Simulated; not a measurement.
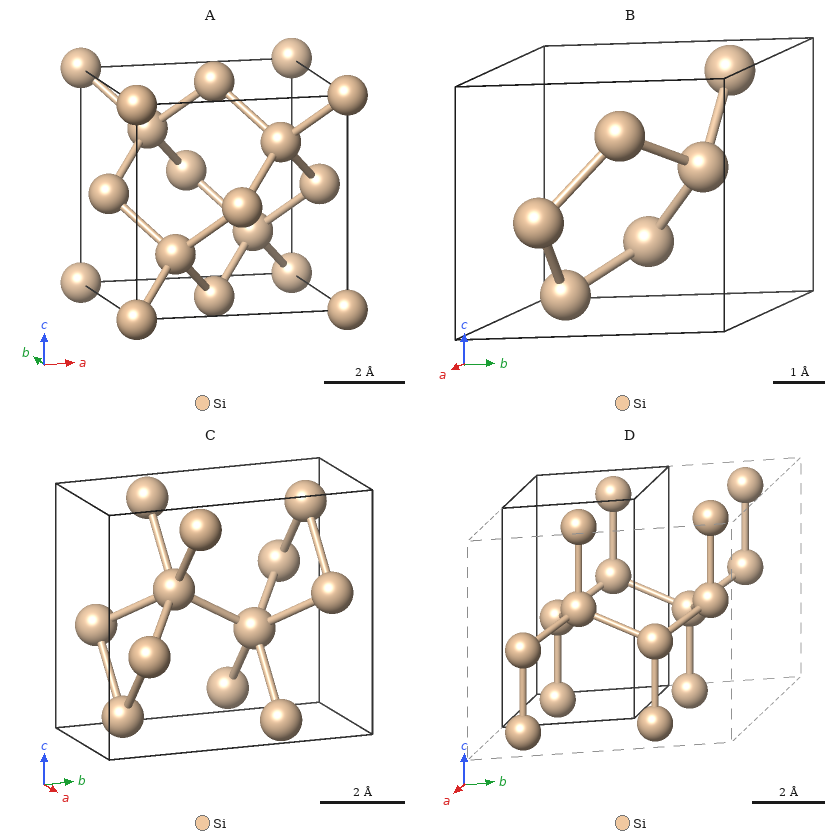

Four structures of Si, each relaxed to rest (conventional cells in solid outline, small ones repeated, each panel with its own scale). Method: DFT PBE, scalar-relativistic, plane waves, PAW, without spin polarisation.

What are the structures shown?

A: diamond, Fd-3m; B: 6 atoms a cell on a primitive hexagonal lattice, P6_122; C: 8 atoms a cell on a base-centred orthorhombic lattice, Cmce; D: hexagonal diamond (lonsdaleite type), P6_3/mmc.

Rank them by energy, lowest first.

A, then D (+11 meV/atom), B (+53 meV/atom) and C (+316 meV/atom), energies at zero smearing.

Collect the results in a table.

| panel | structure | E − E(lowest) (meV/atom) | volume (Å³/atom) | gap (eV) |
| --- | --- | --- | --- | --- |
| A | Fd-3m | 0 | 20.5 | 0.62 |
| D | P6_3/mmc | 11 | 20.4 | 0.45 |
| B | P6_122 | 53 | 22.2 | 1.51 |
| C | Cmce | 316 | 17.7 | metal |

Some of these may be structure types tried for this composition rather than known phases, and the most stable form need not be among them. Gaps are taken on the k-mesh, the band path or extra points of each run.

Wall-clock times: PBE single point (48 atoms), 7 s on 4 threads; PBE elastic-constant run (6 atoms), 4.6 min on one thread; PBE cell relaxation (2 runs, 4 atoms), 5.4 to 7.3 min each on one thread. They ran on various Arm Neoverse and Intel Xeon processors. Each time covers all that its run computed. The hosts were shared with other jobs. The program was a development build.
